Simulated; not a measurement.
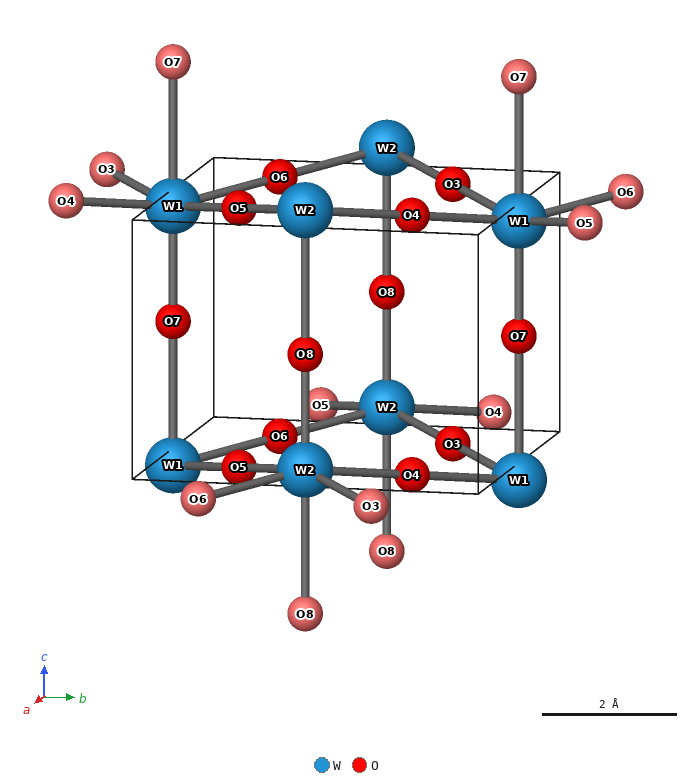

Fig. 1: The structure as given in the input (ball-and-stick view of the cell of the calculation, seen slightly off an axis; neighbours outside the cell are drawn fainter; atoms are numbered from 1 in the order of the input). An atom can appear more than once, as a periodic image.

Geometry relaxation of WO3 (part 1 of 2)

- system: WO3 (P4/nmm, 8 atoms in the cell)
- method: DFT PBEsol, scalar-relativistic, plane waves, PAW, no spin polarisation

The structure derives from an entry of the Crystallography Open Database. Figures and captions count atoms from 1; the log counts them from 0 in places.

The program's output
```
Engine: dft, x86_64-unknown-linux-gnu
Pseudopotentials: kind: paw
Pseudopotential: W, paw, valence charge 14, recommended cutoff 420 eV (normal), W.paw
Pseudopotential: O, paw, valence charge 6, recommended cutoff 420 eV (normal), O.paw
Functional definition: PBEsol
  exchange = pbesol_x
  correlation = pbesol_c
Crystal: 8 atoms, lattice volume = 111.118 Å³
Basis set: ecut = 420 eV, 2141 PW (Γ), exchange–correlation on 72×72×54 points (8 copies of the dense FFT grid, shifted against one another)
Bands: 40, of which v1, the nominal top of the filled ones, is band 32 counted from 1 (31 counted from 0)
Symmetry: 16 space group operations
Space group: P4/nmm (ITA 129), of the structure as read, at distance tolerance 4.8e-5 Å
k-points: 90 of 640
Non-local potential: W, projectors of the file, l = 0: 3, l = 1: 2, l = 2: 2, l = 3: 1
Non-local potential: O, projectors of the file, l = 0: 2, l = 1: 2, l = 2: 1
PAW form: soft (Blöchl's): semilocal exchange-correlation on the pseudo side does not see the compensation charge
PAW frozen core: W, regenerated for the run's functional, and the local potential with it (the file was generated under x = pbe(κ = 0.804, μ = 0.2195149727645171), c = pbe(β = 0.06672455060314922))
PAW frozen core: O, regenerated for the run's functional, and the local potential with it (the file was generated under x = pbe(κ = 0.804, μ = 0.2195149727645171), c = pbe(β = 0.06672455060314922))
PAW one-centre angular grid: W, 590 points (default); XC on 64 Gauss nodes
PAW one-centre angular grid: O, 110 points (default); XC on 64 Gauss nodes
Initial density: superposition of atomic densities (neutral atoms: chi_scale 0, normalization atom), corrected by the library's trained network
Initial wavefunctions: pseudopotential atomic-orbital guess
Functional: x = pbesol(κ = 0.804, μ = 0.12345679012345678), c = pbesol(β = 0.046)
SCF iter   1: F=—  HF=-23880.497185 eV  |F-HF|=—  |Δ(HF+E_count)|=         —  Δρ=1.73e-2  dr2=2.95e-1  ethr=1.77e-3  ⟨swp⟩=6.1  Hψ=14550  notcnv=0
preconditioner: auto → Resta (q_TF=auto, 2.489 Å⁻¹)  ε∞=5.7  [insulator: Δε(μ)=0.309 eV  Ē_g=11.309 eV  σ=0.020 eV  W_gap=1.00  n_scr=30 (ndim 8)  ℏωp=24.4 eV  f_vac=0.198  D(μ)=0.00/eV (n_scr^D=0)  ε∞_Penn≈5.7]
SCF iter   2: F=—  HF=-23880.441266 eV  |F-HF|=—  |Δ(HF+E_count)|=   5.59e-2  Δρ=5.85e-3  dr2=3.51e-2  ethr=4.61e-4  ⟨swp⟩=2.0  Hψ=6443  notcnv=0  defer=170
SCF iter   3: F=—  HF=-23880.434615 eV  |F-HF|=—  |Δ(HF+E_count)|=   6.65e-3  Δρ=1.52e-3  dr2=1.47e-3  ethr=5.48e-5  ⟨swp⟩=2.0  Hψ=5600  notcnv=0  defer=170
SCF iter   4: F=—  HF=-23880.434845 eV  |F-HF|=—  |Δ(HF+E_count)|=   2.30e-4  Δρ=7.28e-4  dr2=5.43e-4  ethr=2.30e-6  ⟨swp⟩=2.0  Hψ=6836  notcnv=0  defer=170
SCF iter   5: F=—  HF=-23880.434751 eV  |F-HF|=—  |Δ(HF+E_count)|=   9.40e-5  Δρ=1.66e-4  dr2=2.29e-5  ethr=8.49e-7  ⟨swp⟩=2.0  Hψ=5097  notcnv=0  defer=170
SCF iter   6: F=—  HF=-23880.434182 eV  |F-HF|=—  |Δ(HF+E_count)|=   5.69e-4  Δρ=5.43e-5  dr2=4.76e-6  ethr=3.58e-8  ⟨swp⟩=2.0  Hψ=6007  notcnv=0  defer=170
SCF iter   7: F=—  HF=-23880.434181 eV  |F-HF|=—  |Δ(HF+E_count)|=   5.17e-7  Δρ=1.71e-5  dr2=4.89e-7  ethr=7.44e-9  ⟨swp⟩=2.2  Hψ=4005  notcnv=0  defer=170
SCF iter   8: F=-23880.434182 eV  HF=-23880.434182 eV  |F-HF|=4.02e-8  |Δ(HF+E_count)|=   3.84e-7  Δρ=3.19e-6  dr2=2.08e-8  ethr=1.56e-10  ⟨swp⟩=10.7  Hψ=14795  notcnv=0
SCF 1 converged in 8 iterations: F = -23880.434182 eV  dr2 = 2.08e-8
  greatest PAW one-centre occupation: 1.000 electrons in one spin orbital (limit 2), on the W atom at site 1 (counted from 0), in its partial waves of l = 0
relax step   1: F+E_penalty+E_count = -23880.43418192 eV  Δ(F+E_penalty+E_count) = +0.000e0 eV  max|allowed force component| = 1.763e-2 eV/Å  Δτ_max = 0.0000 Å  P = +0.054 GPa  Ω = 111.118 Å³  (8 SCF iters, dr2 threshold 1.00e-7 eV, accepted)
Crystal: 8 atoms, lattice volume = 111.164 Å³
Initial density: handed on by an earlier stage of this run
Initial wavefunctions: those handed on with the density
iter 1 solved again at ethr=9.88e-8 eV; its pass at ethr=3.10e-3 eV (dr2=6.32e-5 eV) is discarded
SCF iter   1: F=—  HF=-23880.434804 eV  |F-HF|=—  |Δ(HF+E_count)|=         —  Δρ=3.58e-4  dr2=5.90e-5  ethr=9.88e-8  ⟨swp⟩=2.7  Hψ=16780  notcnv=0
preconditioner: auto → Resta (q_TF=auto, 2.488 Å⁻¹)  ε∞=5.6  [insulator: Δε(μ)=0.567 eV  Ē_g=11.430 eV  σ=0.020 eV  W_gap=1.00  n_scr=30 (ndim 8)  ℏωp=24.4 eV  f_vac=0.200  D(μ)=0.00/eV (n_scr^D=0)  ε∞_Penn≈5.6]
SCF iter   2: F=—  HF=-23880.434217 eV  |F-HF|=—  |Δ(HF+E_count)|=   5.87e-4  Δρ=1.88e-4  dr2=1.54e-5  ethr=9.22e-8  ⟨swp⟩=2.9  Hψ=5831  notcnv=0
SCF iter   3: F=—  HF=-23880.434215 eV  |F-HF|=—  |Δ(HF+E_count)|=   1.19e-6  Δρ=8.44e-5  dr2=5.30e-6  ethr=2.41e-8  ⟨swp⟩=2.5  Hψ=5666  notcnv=0
SCF iter   4: F=—  HF=-23880.434215 eV  |F-HF|=—  |Δ(HF+E_count)|=   5.23e-7  Δρ=1.38e-5  dr2=1.81e-7  ethr=8.29e-9  ⟨swp⟩=2.6  Hψ=5844  notcnv=0
SCF iter   5: F=—  HF=-23880.434215 eV  |F-HF|=—  |Δ(HF+E_count)|=   1.13e-7  Δρ=1.27e-5  dr2=1.79e-7  ethr=2.29e-10  ⟨swp⟩=5.3  Hψ=13328  notcnv=0
SCF iter   6: F=-23880.434215 eV  HF=-23880.434215 eV  |F-HF|=1.04e-8  |Δ(HF+E_count)|=   4.79e-9  Δρ=1.99e-6  dr2=6.20e-9  ethr=2.29e-10  ⟨swp⟩=3.0  Hψ=13342  notcnv=0
SCF 2 converged in 6 iterations: F = -23880.434215 eV  dr2 = 6.20e-9
relax step   2: F+E_penalty+E_count = -23880.43421497 eV  Δ(F+E_penalty+E_count) = -3.305e-5 eV  max|allowed force component| = 3.408e-2 eV/Å  Δτ_max = 0.0024 Å  P = +0.003 GPa  Ω = 111.164 Å³  energy of the carried Pulay correction = -1.955e-4 eV  (6 SCF iters, dr2 threshold 1.46e-7 eV, accepted)
Crystal: 8 atoms, lattice volume = 111.143 Å³
iter 1 solved again at ethr=4.17e-8 eV; its pass at ethr=3.10e-3 eV (dr2=2.67e-5 eV) is discarded
SCF iter   1: F=—  HF=-23880.435014 eV  |F-HF|=—  |Δ(HF+E_count)|=         —  Δρ=2.41e-4  dr2=2.53e-5  ethr=4.17e-8  ⟨swp⟩=3.1  Hψ=17530  notcnv=0
preconditioner: auto → Resta (q_TF=auto, 2.489 Å⁻¹)  ε∞=5.6  [insulator: Δε(μ)=0.568 eV  Ē_g=11.430 eV  σ=0.020 eV  W_gap=1.00  n_scr=30 (ndim 8)  ℏωp=24.4 eV  f_vac=0.200  D(μ)=0.00/eV (n_scr^D=0)  ε∞_Penn≈5.6]
SCF iter   2: F=—  HF=-23880.434433 eV  |F-HF|=—  |Δ(HF+E_count)|=   5.81e-4  Δρ=1.29e-4  dr2=6.55e-6  ethr=3.95e-8  ⟨swp⟩=2.0  Hψ=5503  notcnv=0
SCF iter   3: F=—  HF=-23880.434433 eV  |F-HF|=—  |Δ(HF+E_count)|=   2.40e-7  Δρ=6.39e-5  dr2=1.67e-6  ethr=1.02e-8  ⟨swp⟩=2.0  Hψ=5264  notcnv=0
SCF iter   4: F=-23880.434433 eV  HF=-23880.434433 eV  |F-HF|=2.23e-8  |Δ(HF+E_count)|=   1.75e-7  Δρ=7.59e-6  dr2=7.21e-8  ethr=1.13e-10  ⟨swp⟩=4.0  Hψ=15380  notcnv=0
SCF 3 converged in 4 iterations: F = -23880.434433 eV  dr2 = 7.21e-8
relax step   3: F+E_penalty+E_count = -23880.43443270 eV  Δ(F+E_penalty+E_count) = -2.177e-4 eV  max|allowed force component| = 3.259e-2 eV/Å  Δτ_max = 0.0020 Å  P = -0.006 GPa  Ω = 111.143 Å³  energy of the carried Pulay correction = -1.044e-4 eV  (4 SCF iters, dr2 threshold 7.26e-8 eV, accepted)
Crystal: 8 atoms, lattice volume = 111.113 Å³
iter 1 solved again at ethr=5.02e-8 eV; its pass at ethr=3.10e-3 eV (dr2=3.21e-5 eV) is discarded
SCF iter   1: F=—  HF=-23880.435205 eV  |F-HF|=—  |Δ(HF+E_count)|=         —  Δρ=2.46e-4  dr2=3.31e-5  ethr=5.02e-8  ⟨swp⟩=2.7  Hψ=16539  notcnv=0
preconditioner: auto → Resta (q_TF=auto, 2.489 Å⁻¹)  ε∞=5.6  [insulator: Δε(μ)=0.569 eV  Ē_g=11.428 eV  σ=0.020 eV  W_gap=1.00  n_scr=30 (ndim 8)  ℏωp=24.4 eV  f_vac=0.199  D(μ)=0.00/eV (n_scr^D=0)  ε∞_Penn≈5.6]
SCF iter   2: F=—  HF=-23880.434622 eV  |F-HF|=—  |Δ(HF+E_count)|=   5.83e-4  Δρ=1.35e-4  dr2=7.25e-6  ethr=5.02e-8  ⟨swp⟩=2.0  Hψ=5300  notcnv=0
SCF iter   3: F=—  HF=-23880.434621 eV  |F-HF|=—  |Δ(HF+E_count)|=   5.27e-7  Δρ=6.37e-5  dr2=2.06e-6  ethr=1.13e-8  ⟨swp⟩=2.0  Hψ=5493  notcnv=0
SCF iter   4: F=—  HF=-23880.434621 eV  |F-HF|=—  |Δ(HF+E_count)|=   1.29e-8  Δρ=9.52e-6  dr2=8.19e-8  ethr=3.23e-9  ⟨swp⟩=2.4  Hψ=4908  notcnv=0
SCF iter   5: F=-23880.434621 eV  HF=-23880.434621 eV  |F-HF|=1.29e-9  |Δ(HF+E_count)|=   1.85e-8  Δρ=2.28e-6  dr2=5.59e-9  ethr=1.04e-10  ⟨swp⟩=5.1  Hψ=12672  notcnv=0
SCF 4 converged in 5 iterations: F = -23880.434621 eV  dr2 = 5.59e-9
relax step   4: F+E_penalty+E_count = -23880.43462142 eV  Δ(F+E_penalty+E_count) = -1.887e-4 eV  max|allowed force component| = 5.194e-3 eV/Å  Δτ_max = 0.0020 Å  P = -0.025 GPa  Ω = 111.113 Å³  energy of the carried Pulay correction = +2.203e-5 eV  (5 SCF iters, dr2 threshold 6.64e-8 eV, accepted)
Crystal: 8 atoms, lattice volume = 111.067 Å³
iter 1 solved again at ethr=3.40e-8 eV; its pass at ethr=3.10e-3 eV (dr2=2.17e-5 eV) is discarded
SCF iter   1: F=—  HF=-23880.435408 eV  |F-HF|=—  |Δ(HF+E_count)|=         —  Δρ=1.53e-4  dr2=2.03e-5  ethr=3.40e-8  ⟨swp⟩=2.0  Hψ=16202  notcnv=0
preconditioner: auto → Resta (q_TF=auto, 2.489 Å⁻¹)  ε∞=5.6  [insulator: Δε(μ)=0.569 eV  Ē_g=11.430 eV  σ=0.020 eV  W_gap=1.00  n_scr=30 (ndim 8)  ℏωp=24.4 eV  f_vac=0.199  D(μ)=0.00/eV (n_scr^D=0)  ε∞_Penn≈5.6]
SCF iter   2: F=—  HF=-23880.434826 eV  |F-HF|=—  |Δ(HF+E_count)|=   5.82e-4  Δρ=7.33e-5  dr2=4.34e-6  ethr=3.17e-8  ⟨swp⟩=2.0  Hψ=5539  notcnv=0
SCF iter   3: F=—  HF=-23880.434824 eV  |F-HF|=—  |Δ(HF+E_count)|=   2.03e-6  Δρ=3.48e-5  dr2=8.61e-7  ethr=6.79e-9  ⟨swp⟩=2.0  Hψ=5000  notcnv=0
SCF iter   4: F=—  HF=-23880.434824 eV  |F-HF|=—  |Δ(HF+E_count)|=   1.53e-7  Δρ=7.05e-6  dr2=6.12e-8  ethr=1.34e-9  ⟨swp⟩=2.5  Hψ=5549  notcnv=0
SCF iter   5: F=—  HF=-23880.434824 eV  |F-HF|=—  |Δ(HF+E_count)|=   6.35e-9  Δρ=3.58e-6  dr2=1.63e-8  ethr=9.56e-11  ⟨swp⟩=2.0  Hψ=5458  notcnv=0
SCF iter   6: F=—  HF=-23880.434824 eV  |F-HF|=—  |Δ(HF+E_count)|=   8.76e-9  Δρ=1.03e-6  dr2=2.00e-9  ethr=2.55e-11  ⟨swp⟩=2.0  Hψ=5131  notcnv=0
SCF iter   7: F=-23880.434824 eV  HF=-23880.434824 eV  |F-HF|=4.22e-10  |Δ(HF+E_count)|=   4.16e-9  Δρ=2.34e-7  dr2=7.65e-11  ethr=2.63e-12  ⟨swp⟩=4.2  Hψ=11657  notcnv=0
SCF 5 converged in 7 iterations: F = -23880.434824 eV  dr2 = 7.65e-11
relax step   5: F+E_penalty+E_count = -23880.43482367 eV  Δ(F+E_penalty+E_count) = -2.023e-4 eV  max|allowed force component| = 4.914e-3 eV/Å  Δτ_max = 0.0008 Å  P = +0.033 GPa  Ω = 111.067 Å³  energy of the carried Pulay correction = +2.228e-4 eV  (7 SCF iters, dr2 threshold 1.69e-9 eV, accepted)
Crystal: 8 atoms, lattice volume = 111.088 Å³
iter 1 solved again at ethr=4.35e-9 eV; its pass at ethr=3.10e-3 eV (dr2=2.78e-6 eV) is discarded
SCF iter   1: F=—  HF=-23880.435317 eV  |F-HF|=—  |Δ(HF+E_count)|=         —  Δρ=5.44e-5  dr2=2.48e-6  ethr=4.35e-9  ⟨swp⟩=2.0  Hψ=15853  notcnv=0
preconditioner: auto → Resta (q_TF=auto, 2.489 Å⁻¹)  ε∞=5.6  [insulator: Δε(μ)=0.568 eV  Ē_g=11.428 eV  σ=0.020 eV  W_gap=1.00  n_scr=30 (ndim 8)  ℏωp=24.4 eV  f_vac=0.200  D(μ)=0.00/eV (n_scr^D=0)  ε∞_Penn≈5.6]
SCF iter   2: F=—  HF=-23880.434737 eV  |F-HF|=—  |Δ(HF+E_count)|=   5.80e-4  Δρ=2.32e-5  dr2=4.30e-7  ethr=3.88e-9  ⟨swp⟩=2.0  Hψ=6236  notcnv=0
SCF iter   3: F=—  HF=-23880.434737 eV  |F-HF|=—  |Δ(HF+E_count)|=   6.98e-8  Δρ=1.23e-5  dr2=1.14e-7  ethr=6.72e-10  ⟨swp⟩=2.1  Hψ=4443  notcnv=0
SCF iter   4: F=—  HF=-23880.434737 eV  |F-HF|=—  |Δ(HF+E_count)|=   1.66e-8  Δρ=3.50e-6  dr2=1.62e-8  ethr=1.77e-10  ⟨swp⟩=2.4  Hψ=5421  notcnv=0
SCF iter   5: F=-23880.434737 eV  HF=-23880.434737 eV  |F-HF|=1.44e-9  |Δ(HF+E_count)|=   1.08e-9  Δρ=1.71e-6  dr2=3.50e-9  ethr=1.58e-11  ⟨swp⟩=4.9  Hψ=12623  notcnv=0
SCF 6 converged in 5 iterations: F = -23880.434737 eV  dr2 = 3.50e-9
relax step   6: F+E_penalty+E_count = -23880.43473672 eV  Δ(F+E_penalty+E_count) = +8.694e-5 eV  max|allowed force component| = 2.168e-5 eV/Å  Δτ_max = 0.0002 Å  P = -0.000 GPa  Ω = 111.088 Å³  energy of the carried Pulay correction = +1.328e-4 eV  (5 SCF iters, dr2 threshold 1.01e-8 eV, accepted)
Initial wavefunctions: pseudopotential atomic-orbital guess (no wavefunctions were taken with the density)
iter 1 solved again at ethr=3.64e-8 eV; its pass at ethr=3.10e-3 eV (dr2=2.33e-5 eV) is discarded
SCF iter   1: F=—  HF=-23880.435074 eV  |F-HF|=—  |Δ(HF+E_count)|=         —  Δρ=4.54e-5  dr2=1.08e-7  ethr=3.64e-8  ⟨swp⟩=4.1  Hψ=26894  notcnv=0
preconditioner: auto → Resta (q_TF=auto, 2.489 Å⁻¹)  ε∞=5.6  [insulator: Δε(μ)=0.569 eV  Ē_g=11.428 eV  σ=0.020 eV  W_gap=1.00  n_scr=30 (ndim 8)  ℏωp=24.4 eV  f_vac=0.200  D(μ)=0.00/eV (n_scr^D=0)  ε∞_Penn≈5.6]
SCF iter   2: F=—  HF=-23880.434572 eV  |F-HF|=—  |Δ(HF+E_count)|=   5.02e-4  Δρ=2.31e-5  dr2=4.65e-8  ethr=1.69e-10  ⟨swp⟩=3.0  Hψ=7585  notcnv=0
SCF iter   3: F=—  HF=-23880.434593 eV  |F-HF|=—  |Δ(HF+E_count)|=   2.10e-5  Δρ=1.05e-5  dr2=1.21e-8  ethr=7.26e-11  ⟨swp⟩=2.0  Hψ=5541  notcnv=0
SCF iter   4: F=—  HF=-23880.434599 eV  |F-HF|=—  |Δ(HF+E_count)|=   5.31e-6  Δρ=1.42e-6  dr2=1.17e-9  ethr=1.89e-11  ⟨swp⟩=2.0  Hψ=5175  notcnv=0
SCF iter   5: F=—  HF=-23880.434599 eV  |F-HF|=—  |Δ(HF+E_count)|=   5.02e-8  Δρ=3.25e-7  dr2=1.43e-10  ethr=1.83e-12  ⟨swp⟩=2.0  Hψ=5134  notcnv=0
SCF iter   6: F=-23880.434599 eV  HF=-23880.434599 eV  |F-HF|=3.35e-10  |Δ(HF+E_count)|=  7.49e-10  Δρ=2.30e-7  dr2=5.85e-11  ethr=1.00e-12  ⟨swp⟩=5.0  Hψ=12905  notcnv=0
SCF 7 converged in 6 iterations: F = -23880.434599 eV  dr2 = 5.85e-11
relax step   7: F+E_penalty+E_count = -23880.43459879 eV  Δ(F+E_penalty+E_count) = +1.379e-4 eV  max|allowed force component| = 8.115e-5 eV/Å  Δτ_max = 0.0000 Å  P = -0.002 GPa  Ω = 111.088 Å³  stress off target by 7.33e-3 GPa  SCF on the basis re-selected at this cell (its energy is not comparable with the rows above)  (6 SCF iters)
```

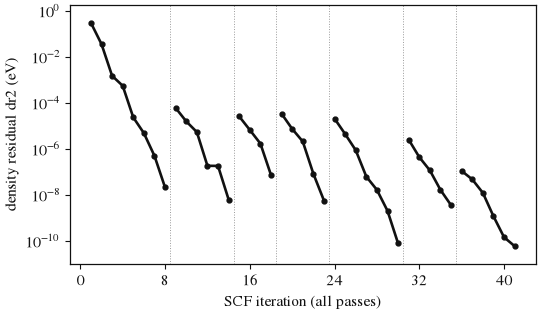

Fig. 2: Convergence of the self-consistent field: density residual dr2 against the SCF iteration. The dotted lines part the SCF passes of the relaxation: geometry steps, rejected trials and re-solves on a re-selected basis. The 7 passes take 4 to 8 iterations each, 41 in all.

Timing: a run of the PBEsol cell relaxation behind this (8 atoms in its input) took 37 s (wall time) on 4 threads of Arm Neoverse V2, with a peak memory of 0.63 GiB. Launch command: `dft run input.yaml --threads 4 --pin off --max-ram 10240MiB --backend cpu --events-out ev --progress --plain --runs-dir out`. The host was shared with other jobs. The program was a development build.
